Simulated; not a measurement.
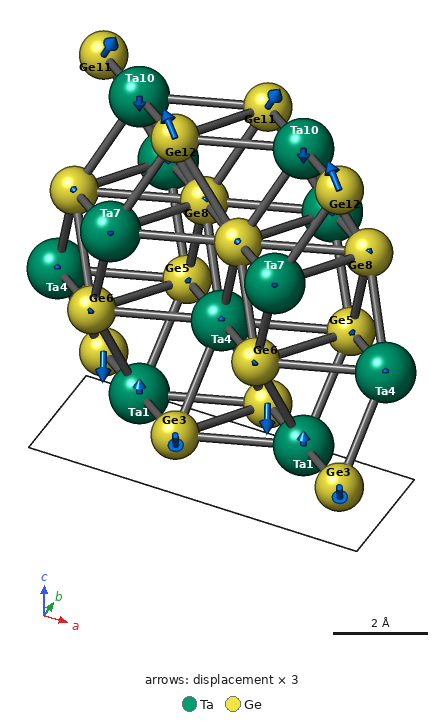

A (0 0 1) slab of TaGe2 as cut from the relaxed bulk. The blue arrows show how the atoms are displaced, magnified 3 times. A ball-and-stick model of the 2 × 1 repeat of the cell, outlined in the plane, without the vacuum, seen slightly off an axis.

Computed with DFT PBEsol, scalar-relativistic, plane waves, PAW. Settings: plane-wave cutoff 420 eV; occupations gaussian; smearing width 0.1 eV; no spin polarisation. The k-mesh is chosen for each cell (9×9×5, 9×9×1).

> Describe the change and its computed effect.

The atoms of the slab are relaxed at the bulk's in-plane cell. The surface energy (mean of the two faces) falls from 2.27 to 2.04 J/m². The top spacing, between the TaGe2 and TaGe2 planes, goes from 2.24 to 2.32 Å (+3.3 %), the bottom one (TaGe2 to TaGe2) from 2.24 to 2.32 Å (+3.3 %). The top plane rumples by 0.30 Å. The lattice vectors keep their values. The largest moves relative to the layer's centre, 0.24 Å, are those of Ge atoms. Largest moves by element: Ge 0.24 Å, Ta 0.12 Å. Among the bonded contacts that change: Ge–Ge 2.807 → 2.759 to 3.111 Å, Ge–Ge 2.875 → 2.643 to 2.914 Å, Ge–Ge 2.647 → 2.696 to 2.832 Å, Ge–Ta 2.841 → 2.823 to 2.976 Å.

Wall times, where recorded: PBEsol single point (2 runs, 9 to 12 atoms), 20 s to 3 min each; PBEsol relaxation (12 atoms), 22 min. They ran on one thread (processor not recorded). The times give a sense of scale, and aren't a controlled comparison. The program was a development build.
